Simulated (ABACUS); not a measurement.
## TaN: geometry relaxation (part 1 of 5)

The run: geometry relaxation of TaN (P-6m2, 2 atoms in the cell). Method and program: Kohn-Sham DFT of a periodic cell, PBE, SG15 ONCV 1.2 PBE, no spin polarisation (ABACUS 3.10.1).

The structure derives from an entry of the Crystallography Open Database. It belongs to a series of runs on one base structure; here: functional = PBE.

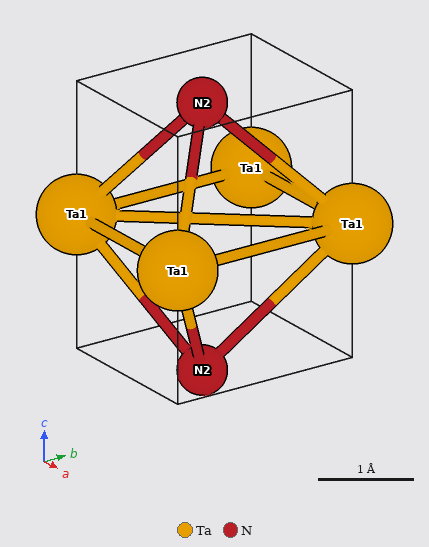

The input geometry (ball-and-stick view of the cell of the calculation, seen slightly off an axis; atoms are numbered from 1 in the order of the input). An atom can appear more than once, as a periodic image.

Input:
```
INPUT_PARAMETERS
suffix              TaN
calculation         cell-relax
basis_type          lcao
pseudo_dir          ./
orbital_dir         ./
latname             hexagonal
symmetry            1
dft_functional      pbe
ecutwfc             100
pseudo_rcut         7
nspin               1
nbands              20
ks_solver           genelpa
smearing_method     fd
smearing_sigma      0.00367493
scf_thr             1e-07
scf_nmax            100
mixing_type         broyden
mixing_beta         0.7
cal_force           1
cal_stress          1
out_mul             1
relax_nmax          60
force_thr_ev        0.005
relax_method        cg
out_stru            1
stress_thr          0.5
press1              100
press2              100
press3              100
```

File STRU:
```
ATOMIC_SPECIES
Ta 180.9479 Ta_ONCV_PBE-1.2.upf
N 14.0070 N_ONCV_PBE-1.2.upf

NUMERICAL_ORBITAL
Ta_confined-atom_7au_3s2p2d2f.orb
N_confined-atom_6au_2s2p1d.orb

LATTICE_CONSTANT
5.5520153542

LATTICE_PARAMETERS
0.9812797822

ATOMIC_POSITIONS
Direct

Ta
0.0
1
0.0000000000 0.0000000000 0.5000000000 1 1 1

N
0.0
1
0.6666666667 0.3333333333 0.0000000000 1 1 1
```

File KPT:
```
K_POINTS
0
Gamma
7 7 6 0 0 0
```

Command:
```bash
OMP_NUM_THREADS=1 mpirun -np 4 abacus > log
```

The program's output:
```
ABACUS v3.10.1

               Atomic-orbital Based Ab-initio Computation at UStc

 ------------------------------------------------------------------------------------

 READING GENERAL INFORMATION
                           global_out_dir = OUT.TaN/
                           global_in_card = INPUT
                               pseudo_dir = ./
                              orbital_dir = ./
                                    DSIZE = 4
                                    GSIZE = 1

 READING UNITCELL INFORMATION
                                    ntype = 2
                  lattice constant (Bohr) = 5.55202
              lattice constant (Angstrom) = 2.938

 READING ATOM TYPE 1
                               atom label = Ta
                      L=0, number of zeta = 3
                      L=1, number of zeta = 2
                      L=2, number of zeta = 2
                      L=3, number of zeta = 2
             number of atom for this type = 1

 READING ATOM TYPE 2
                               atom label = N
                      L=0, number of zeta = 2
                      L=1, number of zeta = 2
                      L=2, number of zeta = 1
             number of atom for this type = 1

                        TOTAL ATOM NUMBER = 2
DIRECT COORDINATES
    atom                   x                   y                   z     mag                  vx                  vy                  vz
taud_Ta1            0.0000000000        0.0000000000        0.5000000000  0.0000        0.0000000000        0.0000000000        0.0000000000
taud_N1            0.6666666667        0.3333333333        0.0000000000  0.0000        0.0000000000        0.0000000000        0.0000000000

                          Volume (Bohr^3) = 145.437
                             Volume (A^3) = 21.5515

 Lattice vectors: (Cartesian coordinate: in unit of a_0)
                   +1                  +0                  +0
                 -0.5           +0.866025                  +0
                   +0                  +0            +0.98128
 Reciprocal vectors: (Cartesian coordinate: in unit of 2 pi/a_0)
                   +1            +0.57735                  -0
                   -0             +1.1547                  -0
                   +0                  -0            +1.01908
 The esolver type has been set to : ksdft_lcao

                PAO radial cut off (Bohr) = 7

 Read in pseudopotential file is Ta_ONCV_PBE-1.2.upf
                     pseudopotential type = NC
          exchange-correlation functional = PBE
                 nonlocal core correction = 0
                        valence electrons = 27
                                     lmax = 3
                           number of zeta = 0
                     number of projectors = 8
                           L of projector = 0
                           L of projector = 0
                           L of projector = 1
                           L of projector = 1
                           L of projector = 2
                           L of projector = 2
                           L of projector = 3
                           L of projector = 3
                PAO radial cut off (Bohr) = 7

 Read in pseudopotential file is N_ONCV_PBE-1.2.upf
                     pseudopotential type = NC
          exchange-correlation functional = PBE
                 nonlocal core correction = 0
                        valence electrons = 5
                                     lmax = 1
                           number of zeta = 0
                     number of projectors = 4
                           L of projector = 0
                           L of projector = 0
                           L of projector = 1
                           L of projector = 1
     initial pseudo atomic orbital number = 0

 SETUP THE ELECTRONS NUMBER
            electron number of element Ta = 27
      total electron number of element Ta = 27
             electron number of element N = 5
       total electron number of element N = 5
            AUTOSET number of electrons:  = 32
                           occupied bands = 16
                                   NLOCAL = 46
                                   NBANDS = 20
                                   NBANDS = 20
                                   NLOCAL = 46

%%%%%%%%%%%%%%%%%%%%%%%%%%%%%%%%%%%%%%%%%%%%%%%%%%%%%%%%%%%%%%%%%%%%%%%%%%%%%%%%%%%%%%%%%%%%%%%%%%%%%%%%%%
 Warning: the number of valence electrons in pseudopotential > 5 for Ta: [Xe] 4f14 5d3 6s2
 Pseudopotentials with additional electrons can yield (more) accurate outcomes, but may be less efficient.
 If you're confident that your chosen pseudopotential is appropriate, you can safely ignore this warning.
%%%%%%%%%%%%%%%%%%%%%%%%%%%%%%%%%%%%%%%%%%%%%%%%%%%%%%%%%%%%%%%%%%%%%%%%%%%%%%%%%%%%%%%%%%%%%%%%%%%%%%%%%%

 SETUP THE PLANE WAVE BASIS
 energy cutoff for charge/potential (unit:Ry) = 400
            fft grid for charge/potential = [ 36, 36, 36 ]
                        fft grid division = [ 3, 3, 3 ]
        big fft grid for charge/potential = [ 12, 12, 12 ]
                                     nbxx = 432
                                     nrxx = 11664

 SETUP PLANE WAVES FOR CHARGE/POTENTIAL
                    number of plane waves = 19673
                         number of sticks = 847

 PARALLEL PW FOR CHARGE/POTENTIAL
     PROC   COLUMNS(POT)             PW
        1            212           4920
        2            212           4920
        3            211           4915
        4            212           4918
 --------------- sum -------------------
        4            847          19673
                            number of |g| = 924
                                  max |g| = 312.221
                                  min |g| = 1.33333

----------- Double Check Mixing Parameters Begin ------------
mixing_type: broyden
mixing_beta: 0.7
mixing_gg0: 1
mixing_gg0_min: 0.1
mixing_ndim: 8
----------- Double Check Mixing Parameters End ------------

 LATTICE VECTORS: (CARTESIAN COORDINATE: IN UNIT OF A0)
                   +1                  +0                  +0
                 -0.5           +0.866025                  +0
                   +0                  +0            +0.98128
                       right hand lattice = 1
                                   NORM_A = 1
                                   NORM_B = 1
                                   NORM_C = 0.98128
                           ALPHA (DEGREE) = 90
                           BETA  (DEGREE) = 90
                           GAMMA (DEGREE) = 120

 The lattice vectors have been changed (STRU_SIMPLE.cif)

(for optimal symmetric configuration:)
                             BRAVAIS TYPE = 4
                     BRAVAIS LATTICE NAME = 04. Hexagonal cell
                                    ibrav = 4
                                    IBRAV = 4
                                  BRAVAIS = HEXAGONAL CELL
                       LATTICE CONSTANT A = 1
                                C/A RATIO = 0.98128
Original cell was already a primitive cell.
                        ROTATION MATRICES = 24
              PURE POINT GROUP OPERATIONS = 12
                   SPACE GROUP OPERATIONS = 12
                                       C2 = 3
                                       C3 = 2
                                       C4 = 0
                                       C6 = 0
                                       S1 = 4
                                       S3 = 2
                                       S4 = 0
                                       S6 = 0
                              POINT GROUP = D_3h
                                       C2 = 3
                                       C3 = 2
                                       C4 = 0
                                       C6 = 0
                                       S1 = 4
                                       S3 = 2
                                       S4 = 0
                                       S6 = 0
               POINT GROUP IN SPACE GROUP = D_3h

 SETUP K-POINTS
                                    nspin = 1
                   Input type of k points = Monkhorst-Pack(Gamma)
                                   nkstot = 294
                       right hand lattice = 1
(for reciprocal lattice: )
                             BRAVAIS TYPE = 4
                     BRAVAIS LATTICE NAME = 04. Hexagonal cell
                                    ibrav = 4
                       right hand lattice = 1
(for k-lattice: )
                             BRAVAIS TYPE = 4
                     BRAVAIS LATTICE NAME = 04. Hexagonal cell
                                    ibrav = 4
                       right hand lattice = 1
                        ROTATION MATRICES = 24
                               nkstot_ibz = 32
K-POINTS REDUCTION ACCORDING TO SYMMETRY
     IBZ    DIRECT_X    DIRECT_Y    DIRECT_Z  WEIGHT  ibz2bz
       1  0.00000000  0.00000000  0.00000000  0.0034       0
       2 -0.14285714  0.14285714  0.00000000  0.0204       1
       3 -0.28571429  0.28571429  0.00000000  0.0204       2
       4 -0.42857143  0.42857143  0.00000000  0.0204       3
       5 -0.14285714  0.28571429  0.00000000  0.0204       8
       6 -0.28571429  0.42857143  0.00000000  0.0408       9
       7  0.42857143  0.42857143  0.00000000  0.0204      10
       8  0.42857143  0.28571429  0.00000000  0.0204      16
       9  0.00000000  0.00000000  0.16666667  0.0068      49
      10 -0.14285714  0.14285714  0.16666667  0.0408      50
      11 -0.28571429  0.28571429  0.16666667  0.0408      51
      12 -0.42857143  0.42857143  0.16666667  0.0408      52
      13 -0.14285714  0.28571429  0.16666667  0.0408      57
      14 -0.28571429  0.42857143  0.16666667  0.0816      58
      15  0.42857143  0.42857143  0.16666667  0.0408      59
      16  0.42857143  0.28571429  0.16666667  0.0408      65
      17  0.00000000  0.00000000  0.33333333  0.0068      98
      18 -0.14285714  0.14285714  0.33333333  0.0408      99
      19 -0.28571429  0.28571429  0.33333333  0.0408     100
      20 -0.42857143  0.42857143  0.33333333  0.0408     101
      21 -0.14285714  0.28571429  0.33333333  0.0408     106
      22 -0.28571429  0.42857143  0.33333333  0.0816     107
      23  0.42857143  0.42857143  0.33333333  0.0408     108
      24  0.42857143  0.28571429  0.33333333  0.0408     114
      25  0.00000000  0.00000000  0.50000000  0.0034     147
      26 -0.14285714  0.14285714  0.50000000  0.0204     148
      27 -0.28571429  0.28571429  0.50000000  0.0204     149
      28 -0.42857143  0.42857143  0.50000000  0.0204     150
      29 -0.14285714  0.28571429  0.50000000  0.0204     155
      30 -0.28571429  0.42857143  0.50000000  0.0408     156
[... 2 further k points ...]

                               nkstot now = 32
[... K-POINTS DIRECT COORDINATES: 32 rows ...]

           k-point number in this process = 32
       minimum distributed K point number = 32
[... stars of the k points ...]

[... K-POINTS CARTESIAN COORDINATES: 32 rows ...]

[... K-POINTS DIRECT COORDINATES: 32 rows ...]

 SETUP PLANE WAVES FOR WAVE FUNCTIONS
     energy cutoff for wavefunc (unit:Ry) = 100
              fft grid for wave functions = [ 36, 36, 36 ]
                    number of plane waves = 3379
                         number of sticks = 253

 PARALLEL PW FOR WAVE FUNCTIONS
     PROC   COLUMNS(POT)             PW
        1             64            848
        2             63            843
        3             63            843
        4             63            845
 --------------- sum -------------------
        4            253           3379

 SET NONLOCAL PSEUDOPOTENTIAL PROJECTORS
 SET NONLOCAL PSEUDOPOTENTIAL PROJECTORS
 max number of nonlocal projetors among all species is 8

 -------------------------------------------
 STEP OF RELAXATION : 1
 -------------------------------------------

 SETUP SEARCHING RADIUS FOR PROGRAM TO SEARCH ADJACENT ATOMS
                  longest orb rcut (Bohr) = 7
   longest nonlocal projector rcut (Bohr) = 3.02
                     search radius (Bohr) = 20
              searching radius is (Bohr)) = 20
         searching radius unit is (Bohr)) = 5.55
                         PeriodicBoundary = 1
                        Radius(unit:lat0) = 3.61
                                   glayer = [ 6, 6, 5 ]
                             glayer_minus = [ 5, 5, 4 ]

Find the coordinate range of the input atom(unit:lat0).
                                  min_tau = [ -7.5, -4.33, -3.93 ]
                                  max_tau = [ 8, 4.62, 4.42 ]
                                BoxNumber = [ 11, 11, 9 ]

 SETUP EXTENDED REAL SPACE GRID FOR GRID INTEGRATION
                          real space grid = [ 36, 36, 36 ]
                 big cell numbers in grid = [ 12, 12, 12 ]
             meshcell numbers in big cell = [ 3, 3, 3 ]
                        extended fft grid = [ 18, 18, 16 ]
                dimension of extened grid = [ 49, 49, 45 ]
                            UnitCellTotal = 125
              Atom number in sub-FFT-grid = 2
    Local orbitals number in sub-FFT-grid = 46
                                ParaV.nnr = 80243
                                 init_chg = atomic

 LCAO ALGORITHM --------------- ION=   1  ELEC=   1--------------------------------

 Density error is 0.0668686626684
----------------------------------------------------------
     Energy           Rydberg                 eV
----------------------------------------------------------
 E_KohnSham     -516.4932173085      -7027.2507337477
 E_Harris       -523.3698518274      -7120.8121462678
 E_Fermi        2.2393694295         30.4681841681
----------------------------------------------------------

 LCAO ALGORITHM --------------- ION=   1  ELEC=   2--------------------------------

 Density error is 0.0628114561148
----------------------------------------------------------
     Energy           Rydberg                 eV
----------------------------------------------------------
 E_KohnSham     -516.6090144276      -7028.8262343791
 E_Harris       -510.7593126046      -6949.2369579858
 E_Fermi        2.1520310236         29.2798841934
----------------------------------------------------------

 LCAO ALGORITHM --------------- ION=   1  ELEC=   3--------------------------------

 Density error is 0.00832079290412
----------------------------------------------------------
     Energy           Rydberg                 eV
----------------------------------------------------------
 E_KohnSham     -516.7232701461      -7030.3807631797
 E_Harris       -516.9914584654      -7034.0296524604
 E_Fermi        2.1876903394         29.7650540750
----------------------------------------------------------

 LCAO ALGORITHM --------------- ION=   1  ELEC=   4--------------------------------

 Density error is 0.00411031022075
```

Time and hardware: a run of the PBE cell relaxation behind this (2 atoms in its input) took 19 s (wall time) on 4 MPI ranks of AMD EPYC 9R45 (Zen 5). The host was shared, so the time is rough.
